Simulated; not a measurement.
Run report: MgZnO₂, single-point calculation

System: MgZnO₂ (P3m1, 4 atoms in the cell).
Method: DFT, PBE, plane waves, PAW, no spin polarisation.

The structure derives from a Materials Project entry.

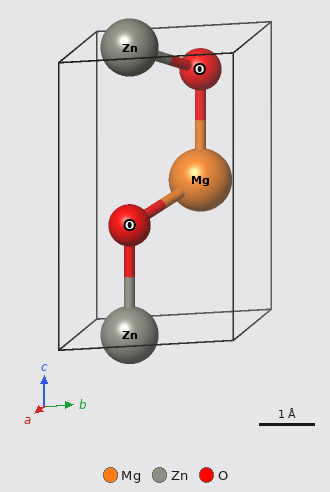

Figure 1. The input geometry (ball-and-stick view of the cell of the calculation, seen slightly off an axis).

Summary:

```json
{"quantity": "outcome", "value": "converged"}
{"quantity": "space group (tolerance 0.01 Å)", "value": "P3m1 (156)"}
{"quantity": "electrons treated", "value": "34"}
{"quantity": "free energy", "value": "−6380.7168 eV"}
{"quantity": "Fermi energy", "value": "4.777 eV"}
{"quantity": "gap on the k-point mesh", "value": "1.49 eV"}
{"quantity": "pressure", "value": "−9.46 GPa"}
{"quantity": "largest force (length of the vector)", "value": "0.005 eV/Å"}
{"quantity": "hardware", "value": "1 thread of Arm Neoverse V2, 24 GiB of memory available, shared host"}
{"quantity": "wall time", "value": "5.1 s"}
{"quantity": "peak memory", "value": "0.35 GiB"}
```

Settings chosen away from the usual ones: scf.mixing.algorithm set to anderson; scf.mixing.beta set to 0.3; scf.mixing.ndim set to 16; scf.occupations.width removed; scf.occupations.method set to tetrahedron (from gaussian). The cell is under a tension of 9.5 GPa at this level, so it is not at its equilibrium volume.

Input file:
```yaml
crystal:
  lattice:
    - [3.3967656124, 0.0, 0.0]
    - [-1.6983828062, 2.941685311, 0.0]
    - [0.0, 0.0, 5.3983574005]
  atoms:
    - { symbol: Mg, position: [0.3333333333, 0.6666666667, 0.4976232508] }
    - { symbol: Zn, position: [0.6666666667, 0.3333333333, 0.0053209024] }
    - { symbol: O, position: [0.3333333333, 0.6666666667, 0.8821481721] }
    - { symbol: O, position: [0.6666666667, 0.3333333333, 0.3869076747] }
basis:
  ecutwfc: 420
kpoints:
  mp_grid: { grid: [9, 9, 6] }
hamiltonian:
  xc: pbe
scf:
  occupations: { method: tetrahedron }
  mixing: { algorithm: anderson, beta: 0.3, ndim: 16 }
output:
  forces: true
  eigenvalues: true
  stress: true
```

Launched with:
```bash
dft run input.yaml --threads 1 --pin off --max-ram 2560MiB --backend cpu --events-out ev --progress --plain --runs-dir out
```

Log:
```
Warning: output.forces, output.stress, relax.cell or npt_langevin: where a Kohn–Sham band that disperses or a degenerate level is filled in part under the method tetrahedron, the forces or the stress that this run publishes need not agree with its energy (scf.occupations.method in the input reference, under Limitations); prefer a smearing scheme for the forces or the stress
Engine: dft, aarch64-unknown-linux-gnu
Pseudopotentials: kind: paw
Pseudopotential: Mg, paw, valence charge 10, recommended cutoff 420 eV (normal), Mg.paw
Pseudopotential: Zn, paw, valence charge 12, recommended cutoff 420 eV (normal), Zn.paw
Pseudopotential: O, paw, valence charge 6, recommended cutoff 420 eV (normal), O.paw
Functional definition: PBE
  parameter kappa = 0.804
  parameter beta = 0.06672455060314922
  exchange = pbe_x(kappa = kappa, mu = beta*pi^2/3)
  correlation = pbe_c(beta = beta)
Crystal: 4 atoms, lattice volume = 53.942 Å³
Basis set: ecut = 420 eV, 1087 PW (Γ), exchange–correlation on 48×48×80 points (8 copies of the dense FFT grid, shifted against one another)
Bands: 21, of which v1, the nominal top of the filled ones, is band 17 counted from 1 (16 counted from 0)
Symmetry: 6 space group operations
Space group: P3m1 (ITA 156), of the structure as read, at distance tolerance 3.8e-5 Å
k-points: 62 of 486 (time reversal used)
Non-local potential: Mg, projectors of the file, l = 0: 3, l = 1: 2, l = 2: 1
Non-local potential: Zn, projectors of the file, l = 0: 2, l = 1: 2, l = 2: 3, l = 3: 1
Non-local potential: O, projectors of the file, l = 0: 2, l = 1: 2, l = 2: 1
PAW form: soft (Blöchl's): semilocal exchange-correlation on the pseudo side does not see the compensation charge
PAW one-centre angular grid: Mg, 110 points (default); XC on 64 Gauss nodes
PAW one-centre angular grid: Zn, 590 points (default); XC on 64 Gauss nodes
PAW one-centre angular grid: O, 110 points (default); XC on 64 Gauss nodes
Initial density: superposition of atomic densities (neutral atoms: chi_scale 0, normalization atom), corrected by the library's trained network
Initial wavefunctions: pseudopotential atomic-orbital guess
Functional: x = pbe(κ = 0.804, μ = 0.2195149727645171), c = pbe(β = 0.06672455060314922)
SCF iter   1: F=—  HF=-6380.717023 eV  |F-HF|=—  |Δ(HF+E_count)|=         —  Δρ=1.41e-3  dr2=9.84e-4  ethr=1.77e-3  ⟨swp⟩=6.3  Hψ=6350  notcnv=0
preconditioner: auto → none  [insulator: Δε(μ)=1.492 eV  Ē_g=12.469 eV  n_scr=22 (ndim 16)  ℏωp=25.8 eV  f_vac=0.054  ε∞_Penn≈5.3]
SCF iter   2: F=—  HF=-6380.716650 eV  |F-HF|=—  |Δ(HF+E_count)|=   3.73e-4  Δρ=5.17e-4  dr2=5.06e-5  ethr=2.90e-6  ⟨swp⟩=2.3  Hψ=3034  notcnv=0  κ⁻¹=1.0e0(r=1)
SCF iter   3: F=—  HF=-6380.716724 eV  |F-HF|=—  |Δ(HF+E_count)|=   7.33e-5  Δρ=3.26e-4  dr2=2.02e-5  ethr=1.49e-7  ⟨swp⟩=2.6  Hψ=1930  notcnv=0  κ⁻¹=1.7e-2(r=2)
SCF iter   4: F=—  HF=-6380.716781 eV  |F-HF|=—  |Δ(HF+E_count)|=   5.74e-5  Δρ=1.60e-4  dr2=4.45e-6  ethr=5.94e-8  ⟨swp⟩=3.1  Hψ=2688  notcnv=0  κ⁻¹=2.7e-3(r=3)
SCF iter   5: F=—  HF=-6380.716802 eV  |F-HF|=—  |Δ(HF+E_count)|=   2.07e-5  Δρ=4.30e-5  dr2=4.24e-7  ethr=1.31e-8  ⟨swp⟩=3.0  Hψ=2788  notcnv=0  κ⁻¹=9.5e-5(r=4)
SCF iter   6: F=-6380.716803 eV  HF=-6380.716803 eV  |F-HF|=1.28e-7  |Δ(HF+E_count)|=   1.61e-6  Δρ=1.14e-5  dr2=3.73e-8  ethr=2.94e-10  ⟨swp⟩=5.0  Hψ=4814  notcnv=0
SCF 1 converged in 6 iterations: F = -6380.716803 eV  dr2 = 3.73e-8
  greatest PAW one-centre occupation: 1.000 electrons in one spin orbital (limit 2), on the Mg atom at site 0 (counted from 0), in its partial waves of l = 0
```

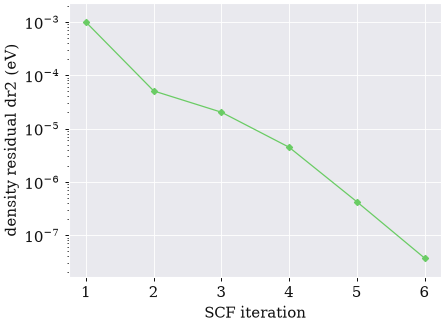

Figure 2. Convergence of the self-consistent field: density residual dr2 against the SCF iteration. The residual falls at every step.

```
SCF converged after 6 iterations
Stability not checked: this state was not tested for a lower state beside it, because cold or Methfessel-Paxton smearing, or corrected tetrahedra, fill the levels in a way that the test cannot read (fill_not_monotonic; see scf.lower_state_search)
Free energy (F): -6380.716803 eV
Harris-Foulkes:  -6380.716803 eV  (|F-HF|=1.28e-7)
Internal energy: -6380.716803 eV  (E = F + TS)
E sigma→0 (E₀):  -6380.716803 eV
Fermi energy:    4.776694 eV
--- Per-component energies (eV) ---
  E_band       = -349.470467
  E_kinetic    = 554.104767
  E_local      = -4049.680347  (includes V_loc(G=0)·N_el)
  E_nonlocal   = 810.172154
  E_hartree    = 1557.633163
  E_xc         = -312.379338
  E_vxc        = -275.863266  (∫ρ·V_xc dr)
  E_paw        = -2440.560040  (= ΣΔE_a)
  E_vpaw       = -503.475359  (= ΣTr[D̂ρ^β])
  E_aug_tail   = 0.004485  (compensation charges beyond the density's cutoff)
  E_ewald      = -2500.011646
  E_smearing   = -0.000000  (= −TS)
  E_closure    = -0.000000  (closes the sum)
  Σ components = -6380.716803   (vs F -6380.716803, Δ=0.00e0)
--- Forces (eV/Å), atoms counted from 1 ---
  atom   1  Mg    -0.00000000    -0.00000000     0.00511301
  atom   2  Zn     0.00000000     0.00000000     0.00203438
  atom   3  O      0.00000000     0.00000000    -0.00332963
  atom   4  O      0.00000000     0.00000000    -0.00401604
  max |Σ_I F_I| component: 1.98e-4 eV/Å
--- Stress (GPa, compression-positive) ---
       -9.446836      -0.000000      -0.000000
       -0.000000      -9.446836       0.000000
       -0.000000      -0.000000      -9.473487
  P = ⅓ Tr σ = -9.4557 GPa (-94.557 kbar)
--- Band table (eV; the first three rows and the last of 62) ---
  k-point 0: bands = ["-68.0815", "-34.8496", "-34.8281", "-34.8281", "-11.8413", "-11.2338", "-0.0322", "-0.0322", "0.2920", "0.6910", "0.6910", "0.9482", "3.7807", "3.7807", "4.6255", "4.7767", "4.7767", "6.2711", "11.0176", "13.0966", "17.4466"]
  k-point 1: bands = ["-68.0815", "-34.8496", "-34.8281", "-34.8281", "-11.8087", "-11.2696", "-0.0326", "-0.0326", "0.1669", "0.6885", "0.6885", "1.1575", "3.7973", "3.7973", "4.2568", "4.7649", "4.7649", "6.7499", "10.6770", "13.4470", "17.3908"]
  k-point 2: bands = ["-68.0815", "-34.8496", "-34.8281", "-34.8281", "-11.7254", "-11.3596", "-0.0333", "-0.0333", "0.0088", "0.6837", "0.6837", "1.5200", "3.6981", "3.8315", "3.8315", "4.7403", "4.7403", "7.6345", "9.9432", "14.2726", "16.8299"]
  k-point 61: bands = ["-68.0805", "-34.8473", "-34.8423", "-34.8378", "-11.2785", "-11.0666", "0.1087", "0.2921", "0.3666", "0.6729", "0.9305", "1.0702", "2.2429", "2.4064", "2.9663", "3.8446", "4.0848", "12.3701", "12.4160", "12.7326", "13.1897"]
```

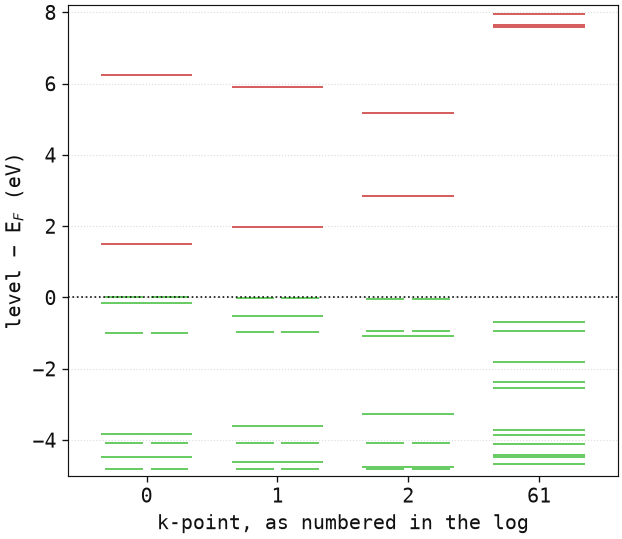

Figure 3. Kohn–Sham levels near the Fermi level (dotted) at the few k-points that the log prints; levels within 0.02 eV of each other stand side by side. Among these points the highest filled and lowest empty levels are 1.49 eV apart, which is the gap on the mesh.
